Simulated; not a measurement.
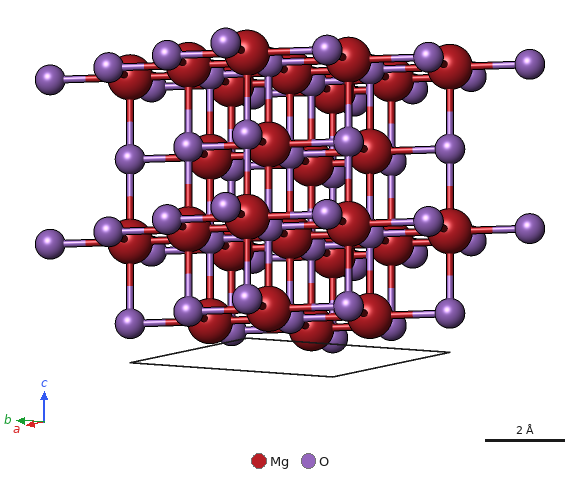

Starting structure of a slab of composition MgO (cut from the Fm-3m phase). A ball-and-stick model of the cell of the calculation, outlined in the plane, without the vacuum, seen from a free direction.

Case: clean slab, lower planes held. The slab is the (1 0 0) face of MgO. 16 atoms are held fixed.

Level of theory: DFT PBE+D3(BJ), scalar-relativistic, plane waves, PAW.

Input
```yaml
crystal:
  lattice:
    - [5.9506164706, 0.0, 0.0]
    - [0.0, 5.9506164706, 0.0]
    - [0.0, 0.0, 22.3115818879]
  atoms:
    - { symbol: Mg, position: [0.25, 0.25, 0.3585581713] }
    - { symbol: Mg, position: [0.25, 0.75, 0.3585581713] }
    - { symbol: Mg, position: [0.75, 0.25, 0.3585581713] }
    - { symbol: Mg, position: [0.75, 0.75, 0.3585581713] }
    - { symbol: O, position: [0.5, 0.5, 0.3585581713] }
    - { symbol: O, position: [0.5, 0.0, 0.3585581713] }
    - { symbol: O, position: [0.0, 0.5, 0.3585581713] }
    - { symbol: O, position: [0.0, 0.0, 0.3585581713] }
    - { symbol: Mg, position: [0.5, 0.5, 0.4528527238] }
    - { symbol: Mg, position: [0.5, 0.0, 0.4528527238] }
    - { symbol: Mg, position: [0.0, 0.5, 0.4528527238] }
    - { symbol: Mg, position: [0.0, 0.0, 0.4528527238] }
    - { symbol: O, position: [0.75, 0.75, 0.4528527238] }
    - { symbol: O, position: [0.75, 0.25, 0.4528527238] }
    - { symbol: O, position: [0.25, 0.75, 0.4528527238] }
    - { symbol: O, position: [0.25, 0.25, 0.4528527238] }
    - { symbol: Mg, position: [0.75, 0.75, 0.5471472762] }
    - { symbol: Mg, position: [0.75, 0.25, 0.5471472762] }
    - { symbol: Mg, position: [0.25, 0.75, 0.5471472762] }
    - { symbol: Mg, position: [0.25, 0.25, 0.5471472762] }
    - { symbol: O, position: [0.0, 0.0, 0.5471472762] }
    - { symbol: O, position: [0.0, 0.5, 0.5471472762] }
    - { symbol: O, position: [0.5, 0.0, 0.5471472762] }
    - { symbol: O, position: [0.5, 0.5, 0.5471472762] }
    - { symbol: Mg, position: [0.0, 0.0, 0.6414418287] }
    - { symbol: Mg, position: [0.0, 0.5, 0.6414418287] }
    - { symbol: Mg, position: [0.5, 0.0, 0.6414418287] }
    - { symbol: Mg, position: [0.5, 0.5, 0.6414418287] }
    - { symbol: O, position: [0.25, 0.25, 0.6414418287] }
    - { symbol: O, position: [0.25, 0.75, 0.6414418287] }
    - { symbol: O, position: [0.75, 0.25, 0.6414418287] }
    - { symbol: O, position: [0.75, 0.75, 0.6414418287] }
basis:
  ecutwfc: 420
kpoints:
  mp_grid: { grid: [3, 3, 1] }
hamiltonian:
  xc: pbe
  dispersion: d3bj
scf:
  occupations: { method: gaussian, width: 0.05 }
output:
  forces: true
  eigenvalues: true
  write_density: true
  write_potential: true
  elf: true
  volumetric_format: npy
relax:
  adjacent_minimum: "off"
  f_tol: 0.03
  max_steps: 70
  constraints: [{ sites: [0, 1, 2, 3, 4, 5, 6, 7, 8, 9, 10, 11, 12, 13, 14, 15] }]
efield:
  axis: 3
  dipole_correction: true
  ramp_width: 0.04
```

Launched with:
```bash
dft run input.yaml --threads 4 --pin off --max-ram 10240MiB --backend cpu --events-out ev --progress --plain --runs-dir out
```

Q: Predict the outcome.

A: After 3 geometry steps the energy has fallen by 52.0 meV per cell of the calculation. The largest force component left free by the constraints goes from 0.53 to 0.0088 eV/Å. The largest moves, 0.046 Å, are those of O29, O30, O31 and O32. O29 goes along the normal (+c). Largest moves by element: O 0.046 Å, Mg 0.009 Å. The cell doesn't change. Among the contacts that change: Mg17–O32 2.104 → 2.141 Å. Among the angles between lasting bonds that change: Mg25–O30–Mg28 180.0° → 177.3°, O29–Mg27–O32 180.0° → 177.3°.

History of the run:

```csv
step,"E − E(0), meV/atom","largest force component, eV/Å"
0,0.00,0.5342
1,-1.49,0.1202
2,-1.60,0.0315
3,-1.62,0.0088
```

A run of the PBE+D3(BJ) relaxation behind this (32 atoms in its input) took 41 s of wall time on 4 threads of Arm Neoverse V2, with a peak memory of 1.7 GiB. The host was shared, and the program was a development build.
